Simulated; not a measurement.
Start from this file.

```
CELL_PARAMETERS angstrom
4.10361 0.00000 0.00000
0.00000 4.10361 0.00000
0.00000 0.00000 4.10361
ATOMIC_POSITIONS crystal
Sr 0.50000 0.50000 0.50000
Sn 0.00000 0.00000 0.00000
O 0.50000 0.00000 0.00000
O 0.00000 0.50000 0.00000
O 0.00000 0.00000 0.50000
```

Before looking at a picture, describe the arrangement of atoms.

Answer. The formula is SrSnO3. The symmetry is that of Pm-3m (No. 221), on a primitive cubic lattice. Prototype: cubic perovskite. Counting shared atoms by their share gives 1 Sr, 1 Sn, 3 O, or 5 atoms. The polyhedra are SnO6 octahedra; they share corners. Each Sr atom is coordinated by twelve O in a cuboctahedral arrangement at 2.90 Å. The coordination shell of Sn holds six O in an octahedral arrangement at 2.05 Å. O is linked to four Sr and two Sn in a distorted octahedral arrangement (2.90 Å to Sr, 2.05 Å to Sn). The bonds build a three-dimensional framework.

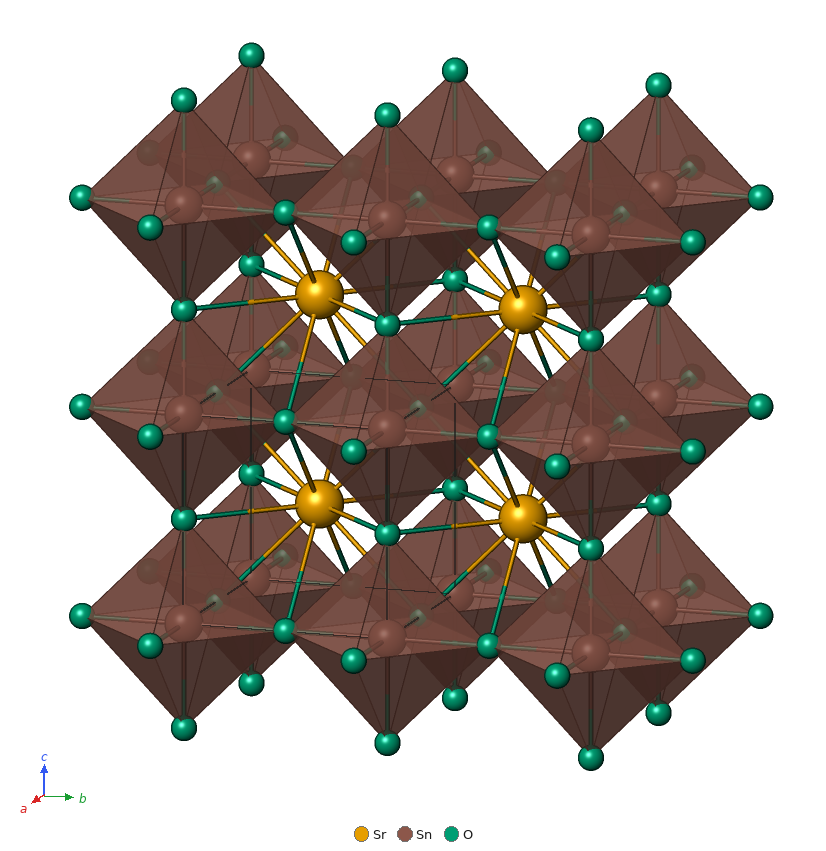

Polyhedral representation of a periodic structure, projected slightly off an axis. Solid lines give the conventional unit cell, repeated here 1×2×2 times. Some atoms of the next cells are drawn as well.

The structure was taken from a structure as deposited in the Crystallography Open Database. The geometry comes from a coarse first relaxation with DFT PBE, scalar-relativistic, plane waves, PAW.

The PBE cell relaxation behind this (5 atoms in its input) took 13 s of wall time on one thread of Intel Xeon Platinum 8259CL (Skylake/Cascade Lake). The command was `dft run input.yaml --threads 1 --pin off --max-ram 2560MiB --backend cpu --events-out ev --progress --plain --runs-dir out`. The host was shared with other jobs. The program was a development build.
